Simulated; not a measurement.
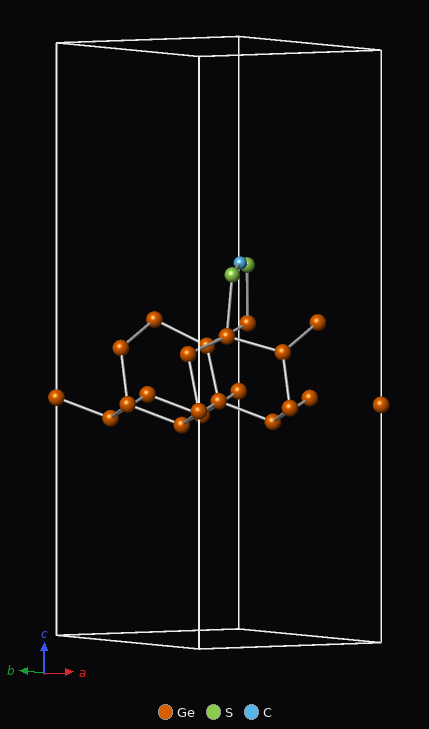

Ball-and-stick representation of a periodic structure, projected from the side at a slight tilt. The wireframe shows the simulation cell.

Ge16CS2, a = 8.06 Å, b = 8.06 Å, c = 25.07 Å, α = 90.00°, β = 90.00°, γ = 120.00°.

Level of theory: DFT PBE+D3(BJ), scalar-relativistic, plane waves, PAW. Settings were a basis cut at 420 eV, k-points on a 3×3×1 grid, Gaussian smearing of 0.1 eV, no spin polarisation.

> What is the electronic character?

A semiconductor at this level, with a gap of 0.40 eV on the k-mesh (the true edges may lie between mesh points, so the gap can be somewhat smaller).

Its origin is a structure based on an entry of the Crystallography Open Database, from which, or from its relaxed cell, a slab was cut and an adsorbate added. The atoms were relaxed in a fixed cell with DFT PBE+D3(BJ), scalar-relativistic, plane waves, PAW, but for eight held in place.

The PBE+D3(BJ) relaxation behind this (19 atoms in its input) took 11 min (wall time) on 4 threads of Intel Xeon 6975P-C (Granite Rapids), with a peak memory of 4 GiB. The host was shared, and the program was a development build.
